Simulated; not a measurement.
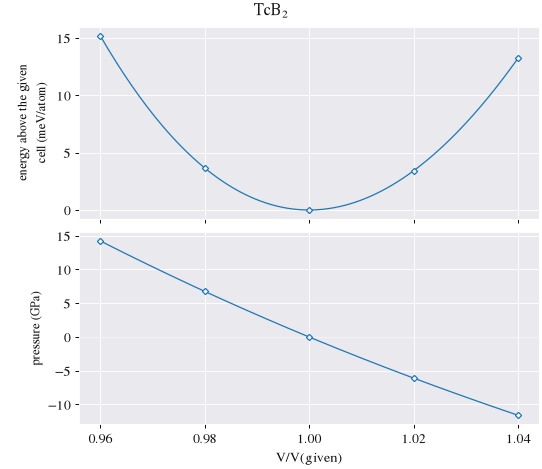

Calculation: plane-wave density functional theory, PAW datasets, Gaussian smearing 0.05 eV: equation of state, the given zero-pressure cell scaled in volume with shape and atoms relaxed (as far as symmetry leaves them free). Level: PBEsol, no spin polarisation. The state reached is without moments.

exact exchange fraction 0; fraction rule fixed; exchange screening 0 1/Å; wave cutoff 600 eV; k mesh 10×10×4.

Cell as given: a = 2.876 Å, b = 2.876 Å, c = 7.414 Å, α = 90.00°, β = 90.00°, γ = 120.00°; 6 atoms.

**Figure.** Energy above the given cell and pressure against V/V(given) for TcB₂, space group P6_3/mmc (No. 194).

V(given) is 8.85 Å³/atom.

The energy above the given cell is 15.21 meV/atom at V/V(given) 0.96 and 13.24 meV/atom at 1.04; the lowest computed point is at V/V(given) 1.00 (0.00 meV/atom), and no other minimum shows among the points. The pressure falls from 14.24 GPa at V/V(given) 0.96 to −11.60 GPa at 1.04, and changes sign near 1.00. The bulk modulus is 321 GPa. The bulk modulus pressure slope is 4.12. The gap on the k mesh is 0 eV.

Input of one of the runs behind the figure:
```
crystal:
  lattice:
    - [2.873762547, 0.0, 0.0]
    - [-1.4368812735, 2.4887513701, 0.0]
    - [0.0, 0.0, 7.4246361]
  atoms:
    - { symbol: B, position: [0.3333333333, 0.6666666667, 0.951443625] }
    - { symbol: B, position: [0.6666666667, 0.3333333333, 0.048556375] }
    - { symbol: B, position: [0.6666666667, 0.3333333333, 0.451443625] }
    - { symbol: B, position: [0.3333333333, 0.6666666667, 0.548556375] }
    - { symbol: Tc, position: [0.3333333333, 0.6666666667, 0.25] }
    - { symbol: Tc, position: [0.6666666667, 0.3333333333, 0.75] }
basis:
  ecutwfc: 600
  ecutrho_ratio: 5
kpoints:
  mp_grid: { grid: [10, 10, 4] }
hamiltonian:
  xc: pbesol
scf:
  occupations: { method: gaussian, width: 0.05 }
output:
  forces: true
  stress: true
  eigenvalues: true
relax:
  f_tol: 0.01
  max_steps: 40
  cell: { stress_tol: 0.1, fix: [volume] }
```

Run as:
```bash
dft run input.yaml --threads 4 --pin off --max-ram 8192MiB --backend cpu --events-out ev --progress --plain --runs-dir out
```

Timing: 5 of the runs behind this (PBEsol fixed-volume relaxation; inputs of 6 atoms) needed 5.3 to 6.2 s of wall time each (median 5.5 s), on 4 threads of Arm Neoverse V2. The hosts were shared, and the program was a development build.
